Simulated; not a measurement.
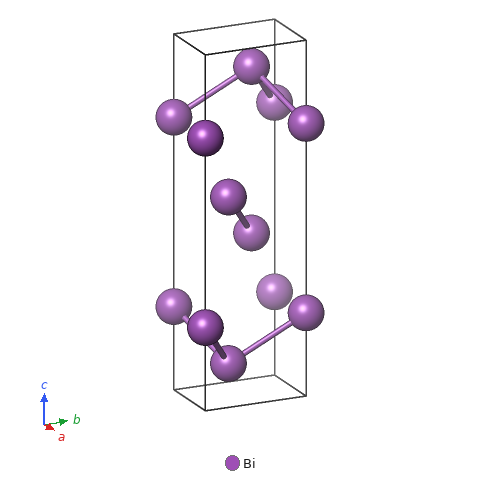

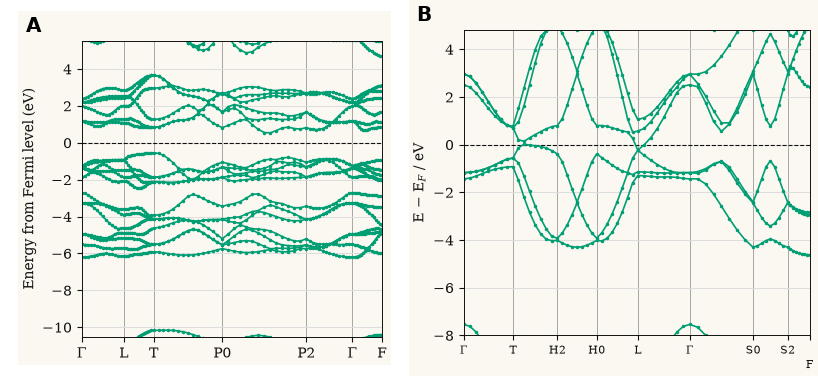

The first picture shows a structure, the second two computed band structures of different materials (energies from the Fermi level, put mid-gap where there is a gap). The structure was calculated with DFT, LDA, all-electron PAW with datasets made for the crystal, scalar-relativistic, no spin polarisation.

**Which plot belongs to the structure shown?**

B. The structure is Bi, space group R-3m, 2 atoms in the cell, and the calculation gives a metal. The other plot: A is Se, space group R-3, 6 atoms in the cell (PBEsol, gap 1.1 eV).

Cost: of two timed runs behind this (inputs of 2 to 6 atoms), the shorter took 27 s of wall time and the longer 63 s, on 1 to 2 threads of Arm Neoverse V1. The hosts were shared with other jobs. The program was a development build.
